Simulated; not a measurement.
```
Si O
1.0
     4.92073    0.00000    0.00000
    -2.46037    4.26148    0.00000
     0.00000    0.00000    5.41468
Si O
3 6
Cartesian
  2.3071 0.0000 3.6098
  -1.1536 1.9980 1.8049
  1.3068 2.2634 0.0000
  0.3079 1.7609 1.1671
  0.7814 3.6477 4.7769
  -1.0894 3.1144 2.9720
  1.3710 1.1471 4.2475
  2.7683 2.5006 0.6378
  3.2418 0.6138 2.4427
```

Space group P3₂21.

Theory: DFT r2SCAN, scalar-relativistic, plane waves, PAW.

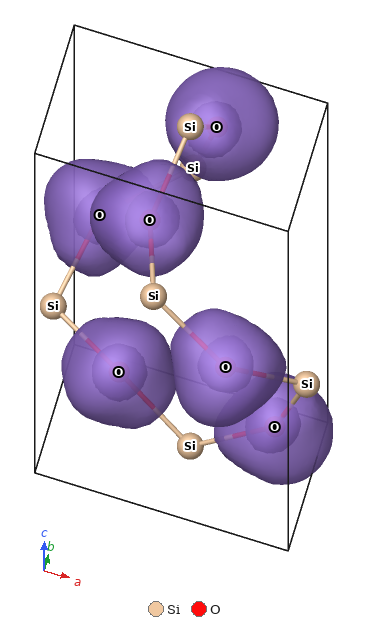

SiO2. Isosurface of the ELF at 0.75 (purple), seen at an oblique angle. Core shells and regions of very low density are left out. Sticks mark near contacts.

In a PAW calculation such maps are meaningful between the atoms, not at the nuclei.

> Identify the bonds, lone pairs and shells in this picture.

The surface consists of six regions on O in which the atom's valence shell and bonds are merged, counted in one cell of 9 atoms. Regions shared between cells count once. Profiles from the grid: Si–O (1.61 Å): the ELF peaks at about 0.85 between the atoms, as expected for a polar covalent bond.

> Metal or insulator at this level of theory?

It is gapped, with a Kohn–Sham gap of 6.6 eV on the k-point mesh (the band edges may lie off the mesh, which would make the gap smaller).

Run time: the r2SCAN single point behind this (9 atoms in its input) took 7.5 s on 2 threads of Intel Xeon 6975P-C (Granite Rapids), with a peak memory of 0.58 GiB. Launch command: `dft run input.yaml --threads 2 --pin off --max-ram 5120MiB --backend cpu --events-out ev --progress --plain --runs-dir out`. The host was shared, and the program was a development build.
